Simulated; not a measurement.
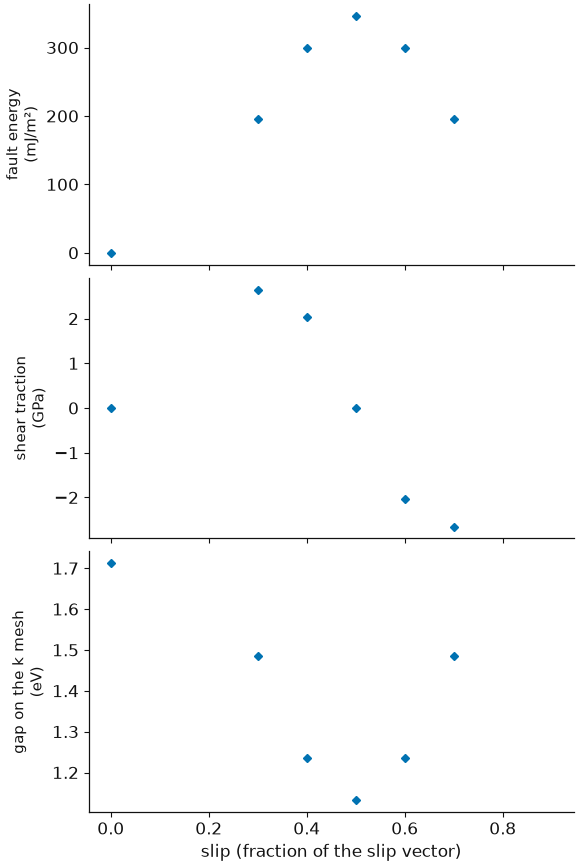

The picture above shows the fault energy, shear traction and gap on the k mesh against slip for SnO, space group Pmn2_1 (No. 31).

Starting cell:
```
CELL_PARAMETERS angstrom
0.00000 0.00000 -4.22197
-3.35500 0.00000 0.00000
0.00000 11.34821 0.00000
ATOMIC_POSITIONS crystal
Sn 0.48686 0.00000 0.86595
Sn 0.48686 0.00000 0.36595
Sn 0.98686 0.50000 0.13405
Sn 0.98686 0.50000 0.63405
O 0.26314 0.00000 0.19562
O 0.26314 0.00000 0.69563
O 0.76314 0.50000 0.80438
O 0.76314 0.50000 0.30437
```

How it was computed, with an electronic-structure code: rigid slide of a crystal across a plane by tilting cell vector c, one fault a cell, unrelaxed, by plane-wave density functional theory with PAW datasets, free energies less that of the undisturbed cell; scalar-relativistic. Level: r2SCAN, no spin polarisation.

```json
{"setting": "wave cutoff", "value": "500 eV"}
{"setting": "k mesh", "value": "6×8×3"}
{"setting": "occupations", "value": "Gaussian"}
{"setting": "smearing width", "value": "0.05 eV"}
{"setting": "k shift", "value": "(0, 0, 0) (mesh steps)"}
{"setting": "start", "value": "as given"}
{"setting": "height of the cut", "value": "0 (fraction of cell vector c)"}
{"setting": "slip vector", "value": "(1, 0) (multiples of cell vectors a and b)"}
```

The points at slip 0.6, 0.7, 0.8 and 0.9 follow from computed ones by symmetry.

The points at slip 0.1, 0.2, 0.8 and 0.9 are left out of the plot. What values does the calculation give there?

```json
{"slip (fraction of the slip vector)": "0.1", "fault energy (mJ/m²)": "23.4", "shear traction (GPa)": "1.10", "gap on the k mesh (eV)": "1.679"}
{"slip (fraction of the slip vector)": "0.2", "fault energy (mJ/m²)": "92.0", "shear traction (GPa)": "2.12", "gap on the k mesh (eV)": "1.592"}
{"slip (fraction of the slip vector)": "0.8", "fault energy (mJ/m²)": "92.0", "shear traction (GPa)": "-2.12", "gap on the k mesh (eV)": "1.592"}
{"slip (fraction of the slip vector)": "0.9", "fault energy (mJ/m²)": "23.4", "shear traction (GPa)": "-1.10", "gap on the k mesh (eV)": "1.679"}
```

Limits of the calculation: odd k mesh can miss points on the zone edge; reference crystal is not relaxed.

Cost: 6 of the runs behind this (r2SCAN single point; inputs of 8 atoms) took 23 to 39 s of wall time each (median 30 s), on 2 threads of virtual AMD Turin (Zen 5). Launch command: `dft run input.yaml --threads 2 --pin off --max-ram 5120MiB --backend cpu --events-out ev --progress --plain --runs-dir out`. The hosts were shared with other jobs. The program was a development build.
